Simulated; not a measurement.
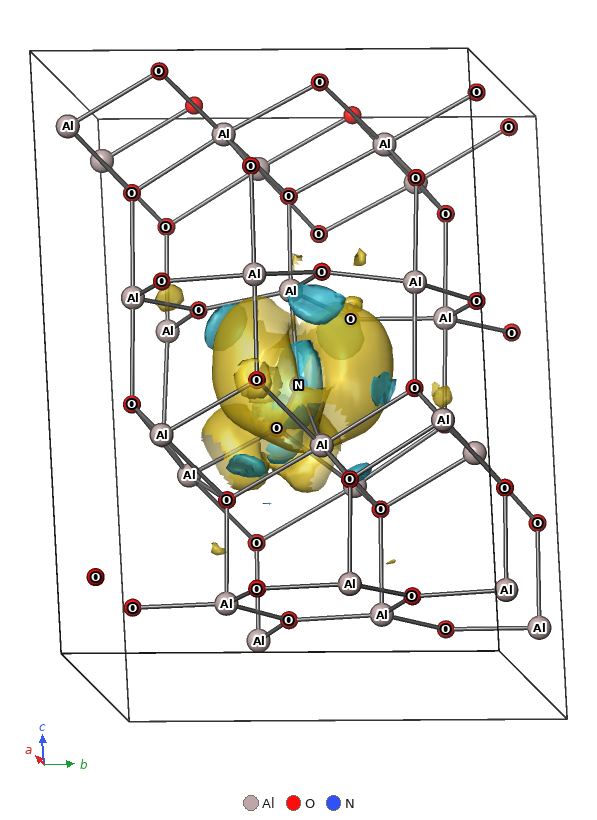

Figure 1: Interstitial N in Al2O3 (60-site supercell, charge −1 at the neutral defect's positions). Change of density from the neutral defect, for each electron added, positive where density is gained: yellow surfaces at +0.015 and cyan ones at −0.015 1/Å³, in the supercell (defect at the centre) seen at an oblique angle (the regions close to the nuclei are left out). Cores are masked to 0.8 Å (Al), 0.6 Å (O) and 0.6 Å (N).

Host space group R3m; k mesh 2×2×1, Gaussian smearing of 0.05 eV; spin-polarised; the charge is compensated by a uniform background, with no correction for the cell's size. The N atom has relaxed 1.4 Å away from where it was put; distances are from its end position. The host cell comes from a database of computed structures, not from a measurement. Periodic copies of the defect are only 6.0 Å apart, so its states may overlap. The defect started at one place with small seeded moments; other sites and spin states weren't tried.

The calculation used DFT PBE, scalar-relativistic, plane waves, PAW.

The plotted fields are those of the smooth pseudo-waves, so they aren't physical inside the PAW spheres.

> Where does the charge come from or go?

The map is the change of the whole density, so it holds the host's screening as well as the carrier: about 45 % of it stands above the even share that like atoms far from the site hold, and about 40 % lies on the four atoms within 1.9 Å of the site, out of 61. The largest shares are on the N atom at the site (30 %) and one O atom 1.3 Å from the site (10 %).
Shares are sums over atomic cells sized by the Bader volumes.
The moment goes from 1.0 to 0.0 μB.
The moment changes by about one μB, so the electron added is of one spin; this alone doesn't say whether it belongs to the defect or to a host band.

Run times: 5.4 min (charged defect), 12 s (perfect supercell) and 5.4 min (neutral defect), on 4 threads of Arm Neoverse N1 (shared host).
